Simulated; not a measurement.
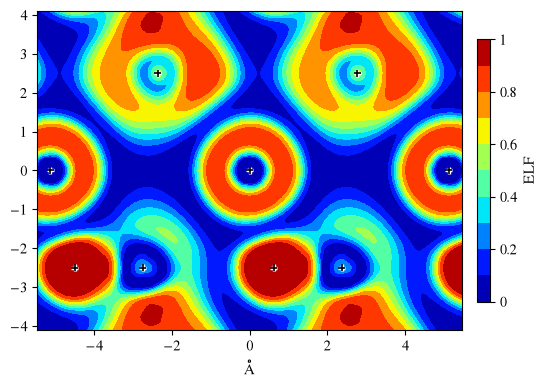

The electron localisation function on a plane through atoms (crosses mark nuclei in the plane).

All numbers below come from DFT, PBEsol, PAW with the program's default frozen-core files, scalar-relativistic; relaxation of atoms.

Candidates:
A. BaAlSiH, a = 4.34 Å, b = 4.34 Å, c = 5.12 Å, α = 90.00°, β = 90.00°, γ = 120.00°. Space group P3m1; a structure from a database of computed crystals, not necessarily the ambient phase.
B. Si, a = 3.80 Å, b = 3.80 Å, c = 6.28 Å, α = 90.00°, β = 90.00°, γ = 120.00°. Space group P6₃/mmc; a structure from a database of computed crystals, not necessarily the ambient phase.

Q: Which candidate gave the map?

A: Candidate A: BaAlSiH on the (110) plane of the conventional cell, which holds Ba, Al, Si and H. Al–H (1.75 Å): the ELF climbs to about 1 towards the hydrogen. Ba–H (2.58 Å): the ELF climbs to about 1 towards the hydrogen.

Time and hardware: of two timed runs behind this (PBEsol relaxation; inputs of 4 atoms), the shorter took 4.2 s of wall time and the longer 9.5 s, on one thread of AMD EPYC 9R45 (Zen 5) or Intel Xeon Platinum 8259CL (Skylake/Cascade Lake). The hosts were shared with other jobs. The program was a development build.
